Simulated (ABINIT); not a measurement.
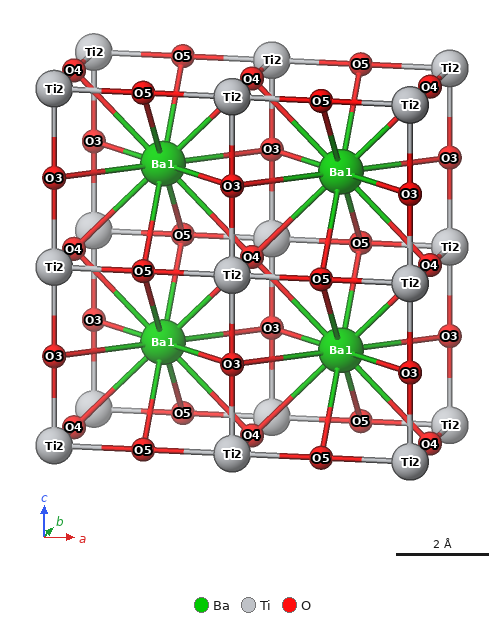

Figure 1. The starting structure (ball-and-stick view of the cell of the calculation, repeated 2 × 1 × 2, seen slightly off an axis; atoms are numbered from 1 in the order of the input). An atom can appear more than once, as a periodic image.

# Geometry relaxation of BaTiO3 (part 1 of 3)

System: BaTiO3 (Pm-3m, 5 atoms in the cell).
Method: Kohn-Sham DFT of a periodic cell, LDA, PseudoDojo NC SR LDA v0.4.1 standard, no spin polarisation (ABINIT 10.8.3).

The structure derives from an entry of the Crystallography Open Database.

**The program's output**
```
.Version 10.8.3 of ABINIT
 Symmetries : space group Pm -3 m (#221); Bravais cP (primitive cubic)
================================================================================
 Values of the parameters that define the memory need of the present run
     intxc =       0    ionmov =       2      iscf =       7    lmnmax =       6
     lnmax =       6     mgfft =      48  mpssoang =       3    mqgrid =    3001
     natom =       5  nloc_mem =       1    nspden =       1   nspinor =       1
    nsppol =       1      nsym =      48    n1xccc =    2501    ntypat =       3
    occopt =       3   xclevel =       1
       mpw =        7138          nfft =      110592          nkpt =          10
================================================================================
================================================================================

--------------------------------------------------------------------------------
------------- Echo of variables that govern the present computation ------------
--------------------------------------------------------------------------------
 -outvars: echo values of preprocessed input variables --------
            acell      7.5702428604E+00  7.5702428604E+00  7.5702428604E+00 Bohr
              amu      1.37327000E+02  4.78800000E+01  1.59994000E+01
          chkprim           0
      chksymtnons           0
          dilatmx      1.08000000E+00
             ecut      4.20000000E+01 Hartree
           ecutsm      5.00000000E-01 Hartree
           ionmov           2
              ixc           7
         kptrlatt        5    0    0      0    5    0      0    0    5
          kptrlen      3.78512143E+01
            natom           5
            nband          24
            ngfft          48      48      48
             nkpt          10
            nstep          80
             nsym          48
            ntime          50
           ntypat           3
           occopt           3
          optcell           2
           prtden           0
        prtebands           0
           prteig           0
            prtwf           0
          spgroup         221
           tolmxf      2.00000000E-05
           tolsym      1.00000000E-06
           tolvrs      1.00000000E-12
           tsmear      1.83747000E-03 Hartree
            typat      1  2  3  3  3
           xangst      2.0030000000E+00  2.0030000000E+00  2.0030000000E+00
                       0.0000000000E+00  0.0000000000E+00  0.0000000000E+00
                       0.0000000000E+00  0.0000000000E+00  2.0030000000E+00
                       0.0000000000E+00  2.0030000000E+00  0.0000000000E+00
                       2.0030000000E+00  0.0000000000E+00  0.0000000000E+00
            xcart      3.7851214302E+00  3.7851214302E+00  3.7851214302E+00
                       0.0000000000E+00  0.0000000000E+00  0.0000000000E+00
                       0.0000000000E+00  0.0000000000E+00  3.7851214302E+00
                       0.0000000000E+00  3.7851214302E+00  0.0000000000E+00
                       3.7851214302E+00  0.0000000000E+00  0.0000000000E+00
             xred      5.0000000000E-01  5.0000000000E-01  5.0000000000E-01
                       0.0000000000E+00  0.0000000000E+00  0.0000000000E+00
                       0.0000000000E+00  0.0000000000E+00  5.0000000000E-01
                       0.0000000000E+00  5.0000000000E-01  0.0000000000E+00
                       5.0000000000E-01  0.0000000000E+00  0.0000000000E+00
            znucl       56.00000   22.00000    8.00000

================================================================================

 chkinp: Checking input parameters for consistency.

================================================================================
== DATASET  1 ==================================================================

--- !DatasetInfo
iteration_state: {dtset: 1, }
dimensions: {natom: 5, nkpt: 10, mband: 24, nsppol: 1, nspinor: 1, nspden: 1, mpw: 7138, }
cutoff_energies: {ecut:  42.0, pawecutdg:  -1.0, }
electrons: {nelect:   4.00000000E+01, charge:   0.00000000E+00, occopt:   3.00000000E+00, tsmear:   1.83747000E-03, }
meta: {optdriver: 0, ionmov: 2, optcell: 2, iscf: 7, paral_kgb: 0, }
...

 Exchange-correlation functional for the present dataset will be:
  LDA: Perdew-Wang 92 LSD fit to Ceperley-Alder data - ixc=7
  J.P.Perdew and Y.Wang, PRB 45, 13244 (1992)

 Real(R)+Recip(G) space primitive vectors, cartesian coordinates (Bohr,Bohr^-1):
 R(1)=  7.5702429  0.0000000  0.0000000  G(1)=  0.1320962  0.0000000  0.0000000
 R(2)=  0.0000000  7.5702429  0.0000000  G(2)=  0.0000000  0.1320962  0.0000000
 R(3)=  0.0000000  0.0000000  7.5702429  G(3)=  0.0000000  0.0000000  0.1320962
 Unit cell volume ucvol=  4.3383985E+02 bohr^3
 Angles (23,13,12)=  9.00000000E+01  9.00000000E+01  9.00000000E+01 degrees

 getcut: wavevector=  0.0000  0.0000  0.0000  ngfft=  48  48  48
         ecut(hartree)=     48.989   => boxcut(ratio)=   2.01242

--- Pseudopotential description ------------------------------------------------
- pspini: atom type   1  psp file is ./Ba.upf
  56.00000  10.00000  180309                  znucl, zion, pspdat
12 -1012 2 -1 1912                            pspcod,pspxc,lmax,lloc,mmax
     nproj     2     2     2

- pspini: atom type   2  psp file is ./Ti.upf
  22.00000  12.00000  180309                  znucl, zion, pspdat
12 -1012 2 -1 1568                            pspcod,pspxc,lmax,lloc,mmax
     nproj     2     2     2

- pspini: atom type   3  psp file is ./O.upf
   8.00000   6.00000  201201                  znucl, zion, pspdat
12 -1012 2 -1 926                             pspcod,pspxc,lmax,lloc,mmax
     nproj     2     2     1

   2.38488445E+03                                ecore*ucvol(ha*bohr**3)
--------------------------------------------------------------------------------

================================================================================

=== [ionmov= 2] Broyden-Fletcher-Goldfarb-Shanno method (forces)
================================================================================

--- Iteration: ( 1/50) Internal Cycle: (1/1)
--------------------------------------------------------------------------------

---SELF-CONSISTENT-FIELD CONVERGENCE--------------------------------------------

--- !BeginCycle
iteration_state: {dtset: 1, itime: 1, icycle: 1, }
solver: {iscf: 7, nstep: 80, nline: 4, wfoptalg: 0, }
tolerances: {tolvrs: 1.00E-12, }
...

     iter   Etot(hartree)      deltaE(h)  residm     vres2
 ETOT  1  -136.77706723015    -1.368E+02 1.183E-01 2.259E+03
 ETOT  2  -128.31023714977     8.467E+00 3.900E-01 3.891E+04
 ETOT  3  -137.30708348829    -8.997E+00 3.107E-02 5.808E+02
 ETOT  4  -137.32392023082    -1.684E-02 1.861E-02 4.019E+02
 ETOT  5  -137.37731968581    -5.340E-02 1.618E-02 1.043E+02
 ETOT  6  -137.39291218614    -1.559E-02 1.624E-02 1.360E+01
 ETOT  7  -137.39528555700    -2.373E-03 6.118E-03 6.997E-01
 ETOT  8  -137.39542811541    -1.426E-04 5.016E-03 1.153E-02
 ETOT  9  -137.39543121901    -3.104E-06 2.273E-03 1.423E-03
 ETOT 10  -137.39543150751    -2.885E-07 1.414E-03 1.319E-04
 ETOT 11  -137.39543153914    -3.163E-08 4.201E-04 5.445E-06
 ETOT 12  -137.39543154039    -1.241E-09 1.927E-04 4.661E-07
 ETOT 13  -137.39543154053    -1.497E-10 1.133E-04 1.252E-09
 ETOT 14  -137.39543154054    -4.604E-12 4.262E-05 3.304E-10
 ETOT 15  -137.39543154054    -5.144E-12 6.533E-05 8.784E-11
 ETOT 16  -137.39543154054     3.325E-12 2.525E-05 1.423E-12
 ETOT 17  -137.39543154054    -3.809E-12 3.693E-05 2.778E-12
 ETOT 18  -137.39543154055    -4.377E-12 1.466E-05 3.117E-14

 At SCF step   18       vres2   =  3.12E-14 < tolvrs=  1.00E-12 =>converged.

 Cartesian components of stress tensor (hartree/bohr^3)
  sigma(1 1)=  3.04162814E-04  sigma(3 2)=  0.00000000E+00
  sigma(2 2)=  3.04162814E-04  sigma(3 1)=  0.00000000E+00
  sigma(3 3)=  3.04162814E-04  sigma(2 1)=  0.00000000E+00

--- !ResultsGS
iteration_state: {dtset: 1, itime: 1, icycle: 1, }
comment   : Summary of ground state results
lattice_vectors:
- [  7.5702429,   0.0000000,   0.0000000, ]
- [  0.0000000,   7.5702429,   0.0000000, ]
- [  0.0000000,   0.0000000,   7.5702429, ]
lattice_lengths: [   7.57024,    7.57024,    7.57024, ]
lattice_angles: [ 90.000,  90.000,  90.000, ] # degrees, (23, 13, 12)
lattice_volume:   4.3383985E+02
convergence: {deltae: -4.377E-12, res2:  3.117E-14, residm:  1.466E-05, diffor: null, }
etotal    :  -1.37395432E+02
entropy   :   0.00000000E+00
fermie    :   2.59943377E-01
cartesian_stress_tensor: # hartree/bohr^3
- [  3.04162814E-04,   0.00000000E+00,   0.00000000E+00, ]
- [  0.00000000E+00,   3.04162814E-04,   0.00000000E+00, ]
- [  0.00000000E+00,   0.00000000E+00,   3.04162814E-04, ]
pressure_GPa:  -8.9488E+00
xred      :
- [  5.0000E-01,   5.0000E-01,   5.0000E-01, Ba]
- [  0.0000E+00,   0.0000E+00,   0.0000E+00, Ti]
- [  0.0000E+00,   0.0000E+00,   5.0000E-01,  O]
- [  0.0000E+00,   5.0000E-01,   0.0000E+00,  O]
- [  5.0000E-01,   0.0000E+00,   0.0000E+00,  O]
cartesian_forces: # hartree/bohr
- [ -0.00000000E+00,  -0.00000000E+00,  -0.00000000E+00, ]
- [ -0.00000000E+00,  -0.00000000E+00,  -0.00000000E+00, ]
- [ -0.00000000E+00,  -0.00000000E+00,  -0.00000000E+00, ]
- [ -0.00000000E+00,  -0.00000000E+00,  -0.00000000E+00, ]
- [ -0.00000000E+00,  -0.00000000E+00,  -0.00000000E+00, ]
force_length_stats: {min:   0.00000000E+00, max:   0.00000000E+00, mean:   0.00000000E+00, }
...

 Integrated electronic density in atomic spheres:
 ------------------------------------------------
 Atom  Sphere_radius  Integrated_density
    1        2.00000          5.22012889
    2        2.00000          9.36087999
    3        2.00000          6.15572439
    4        2.00000          6.15572439
    5        2.00000          6.15572439

---OUTPUT-----------------------------------------------------------------------

 Cartesian coordinates (xcart) [bohr]
  3.78512143019329E+00  3.78512143019329E+00  3.78512143019329E+00
  0.00000000000000E+00  0.00000000000000E+00  0.00000000000000E+00
  0.00000000000000E+00  0.00000000000000E+00  3.78512143019329E+00
  0.00000000000000E+00  3.78512143019329E+00  0.00000000000000E+00
  3.78512143019329E+00  0.00000000000000E+00  0.00000000000000E+00
 Reduced coordinates (xred)
  5.00000000000000E-01  5.00000000000000E-01  5.00000000000000E-01
  0.00000000000000E+00  0.00000000000000E+00  0.00000000000000E+00
  0.00000000000000E+00  0.00000000000000E+00  5.00000000000000E-01
  0.00000000000000E+00  5.00000000000000E-01  0.00000000000000E+00
  5.00000000000000E-01  0.00000000000000E+00  0.00000000000000E+00
 Cartesian forces (fcart) [Ha/bohr]; max,rms= 0.00000E+00 0.00000E+00 (free atoms)
 -0.00000000000000E+00 -0.00000000000000E+00 -0.00000000000000E+00
 -0.00000000000000E+00 -0.00000000000000E+00 -0.00000000000000E+00
 -0.00000000000000E+00 -0.00000000000000E+00 -0.00000000000000E+00
 -0.00000000000000E+00 -0.00000000000000E+00 -0.00000000000000E+00
 -0.00000000000000E+00 -0.00000000000000E+00 -0.00000000000000E+00
 Gradient of E wrt nuclear positions in reduced coordinates (gred)
  0.00000000000000E+00  0.00000000000000E+00  0.00000000000000E+00
  0.00000000000000E+00  0.00000000000000E+00  0.00000000000000E+00
  0.00000000000000E+00  0.00000000000000E+00  0.00000000000000E+00
  0.00000000000000E+00  0.00000000000000E+00  0.00000000000000E+00
  0.00000000000000E+00  0.00000000000000E+00  0.00000000000000E+00
 Scale of Primitive Cell (acell) [bohr]
  7.57024286038658E+00  7.57024286038658E+00  7.57024286038658E+00
 Real space primitive translations (rprimd) [bohr]
  7.57024286038658E+00  0.00000000000000E+00  0.00000000000000E+00
  0.00000000000000E+00  7.57024286038658E+00  0.00000000000000E+00
  0.00000000000000E+00  0.00000000000000E+00  7.57024286038658E+00
 Unitary Cell Volume (ucvol) [Bohr^3]=  4.33839845609977E+02
 Angles (23,13,12)= [degrees]
  9.00000000000000E+01  9.00000000000000E+01  9.00000000000000E+01
 Lengths [Bohr]
  7.57024286038658E+00  7.57024286038658E+00  7.57024286038658E+00
 Stress tensor in cartesian coordinates (strten) [Ha/bohr^3]
  3.04162814384893E-04  0.00000000000000E+00  0.00000000000000E+00
  0.00000000000000E+00  3.04162814384903E-04  0.00000000000000E+00
  0.00000000000000E+00  0.00000000000000E+00  3.04162814384903E-04
 Total energy (etotal) [Ha]= -1.37395431540549E+02

--- Iteration: ( 2/50) Internal Cycle: (1/1)
--------------------------------------------------------------------------------

---SELF-CONSISTENT-FIELD CONVERGENCE--------------------------------------------

--- !BeginCycle
iteration_state: {dtset: 1, itime: 2, icycle: 1, }
solver: {iscf: 7, nstep: 80, nline: 4, wfoptalg: 0, }
tolerances: {tolvrs: 1.00E-12, }
...

     iter   Etot(hartree)      deltaE(h)  residm     vres2
 ETOT  1  -137.34555084690    -1.373E+02 1.914E-01 5.153E+02
 ETOT  2  -137.34426577769     1.285E-03 3.825E-03 2.944E+02
 ETOT  3  -137.37995919070    -3.569E-02 3.125E-03 6.843E+01
 ETOT  4  -137.39721109486    -1.725E-02 5.516E-04 3.436E+00
 ETOT  5  -137.39812199174    -9.109E-04 1.277E-03 2.651E-02
 ETOT  6  -137.39812957984    -7.588E-06 4.931E-03 3.094E-03
 ETOT  7  -137.39813029530    -7.155E-07 1.676E-03 1.144E-04
 ETOT  8  -137.39813032802    -3.272E-08 3.054E-03 2.685E-07
 ETOT  9  -137.39813032983    -1.813E-09 8.605E-04 3.609E-07
 ETOT 10  -137.39813033014    -3.130E-10 3.266E-04 3.397E-08
 ETOT 11  -137.39813033019    -5.247E-11 3.133E-04 2.771E-09
 ETOT 12  -137.39813033020    -8.185E-12 1.051E-04 1.237E-10
 ETOT 13  -137.39813033020     9.663E-13 1.106E-04 2.987E-11
 ETOT 14  -137.39813033020    -3.325E-12 2.966E-05 1.739E-11
 ETOT 15  -137.39813033020     1.052E-12 3.860E-05 1.781E-12
 ETOT 16  -137.39813033021    -1.194E-12 1.053E-05 3.315E-13

 At SCF step   16       vres2   =  3.32E-13 < tolvrs=  1.00E-12 =>converged.

 Cartesian components of stress tensor (hartree/bohr^3)
  sigma(1 1)=  1.50474427E-04  sigma(3 2)=  0.00000000E+00
  sigma(2 2)=  1.50474427E-04  sigma(3 1)=  0.00000000E+00
  sigma(3 3)=  1.50474427E-04  sigma(2 1)=  0.00000000E+00
```

Time and hardware: the LDA cell relaxation behind this (5 atoms in its input) took 6.9 min on one thread of Arm Neoverse V1. Launch command: `abinit run.abi > log 2>&1`. The host was shared, so the time is rough.
